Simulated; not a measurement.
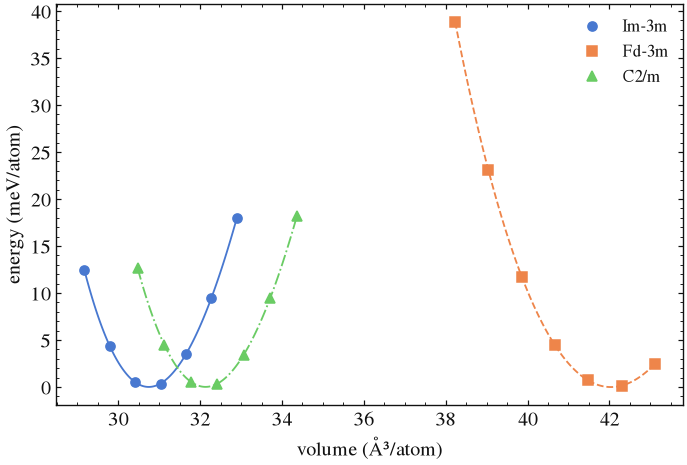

The plot gives the computed energy against volume, with one curve for each structure, for Pb. Each energy curve has its own zero, so the curves don't rank the structures.

Calculation: plane-wave DFT, no spin polarisation; energies at scaled volumes of the given cell, shape and fractions fixed, counted from the fit's minimum, third-order Birch-Murnaghan fit. Level: r2SCAN.

| setting | value |
| --- | --- |
| occupations | Fermi–Dirac |
| smearing width | 0.05 eV |
| potentials | built-in PAW |
| wave cutoff | 500 eV |
| density cutoff | 2000 eV |

Settings that differ: Im-3m: k mesh 9×9×9; Fd-3m: k mesh 7×7×7; C2/m: k mesh 9×9×5.

Tabulate the plotted points.

Im-3m:
| volume (Å³/atom) | energy (meV/atom) |
| --- | --- |
| 29.17 | 12.41 |
| 29.79 | 4.36 |
| 30.41 | 0.50 |
| 31.03 | 0.36 |
| 31.65 | 3.50 |
| 32.27 | 9.49 |
| 32.90 | 17.96 |

Fd-3m:
| volume (Å³/atom) | energy (meV/atom) |
| --- | --- |
| 38.23 | 38.81 |
| 39.05 | 23.04 |
| 39.86 | 11.74 |
| 40.67 | 4.43 |
| 41.49 | 0.70 |
| 42.30 | 0.15 |
| 43.11 | 2.46 |

C2/m:
| volume (Å³/atom) | energy (meV/atom) |
| --- | --- |
| 30.47 | 12.64 |
| 31.12 | 4.50 |
| 31.77 | 0.56 |
| 32.42 | 0.34 |
| 33.07 | 3.43 |
| 33.71 | 9.49 |
| 34.36 | 18.17 |

Limits of the calculation: spin-orbit coupling left out, heavy elements.

Time and hardware: 3 timed runs behind this (r2SCAN equation of state) took 6 s to 1.9 min of wall time each, on 2 threads of Intel Xeon 6975P-C (Granite Rapids) or Intel Xeon at 2.5 GHz (Skylake/Cascade Lake). The hosts were shared, so the times are rough. The program was a development build.
